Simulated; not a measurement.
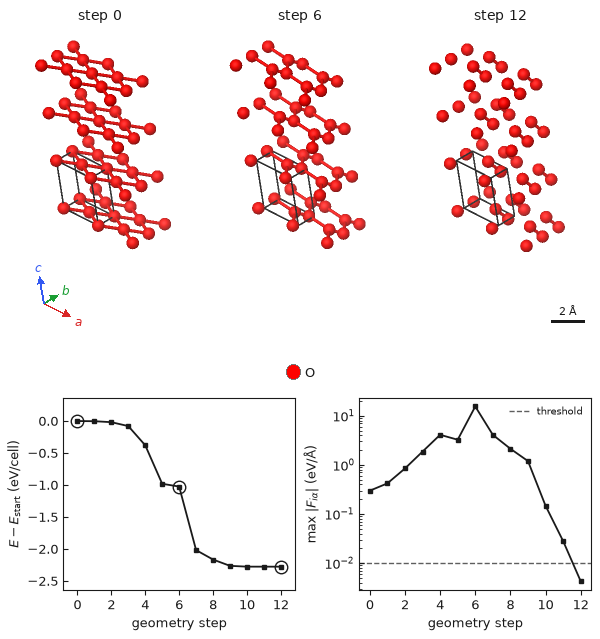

Frames of a relaxation of a crystal of O (set up in P-1), marked on the history of the run. Style: ball-and-stick. Shown: the cell of the calculation, repeated 2 × 2 × 3 with one cell outlined, slightly off an axis.

Case: cell sheared at random, sigma 0.01, atoms nudged by 0.01 Å; relaxed back.

The calculation used DFT r2SCAN, scalar-relativistic, plane waves, PAW. (plane-wave cutoff 500 eV; k-point mesh 14 × 14 × 14; occupations gaussian; smearing width 0.15 eV; no spin polarisation; atoms relaxed in a fixed cell; force threshold 0.01 eV/Å; at most 80 steps)

Describe the path.

After 12 geometry steps the energy has fallen by 2.276 eV per cell of the calculation. The largest force component goes from 0.3 to 0.0043 eV/Å. The largest moves, 0.44 Å, are those of O atoms. The cell stays as it was. Among the contacts that change: O–O 1.797 → 2.545 Å, O–O 1.763 → 1.202 Å, O–O 1.765 → 1.988 Å, O–O 1.768 → 1.968 Å. The space group, which depends on the tolerance, stays P-1 (No. 2). Cost: 7.9 min on 1 thread of Arm Neoverse V1, on a shared host, peak memory 0.65 GiB. From step 0 to 6: O atoms move most (0.36 Å), energy −1.024 eV per cell of the calculation. From step 6 to 12: O atoms move most (0.20 Å), energy −1.252 eV per cell of the calculation.

```tsv
step	E − E(0), meV/atom	largest force component, eV/Å
0	0.00	0.2983
1	-1.24	0.4205
2	-8.79	0.8460
3	-39.33	1.8666
4	-189.37	4.1030
5	-490.22	3.2547
6	-512.01	15.4706
7	-1008.60	4.0922
8	-1082.37	2.1307
9	-1131.49	1.1953
10	-1137.76	0.1469
11	-1137.91	0.0281
12	-1137.97	0.0043
```
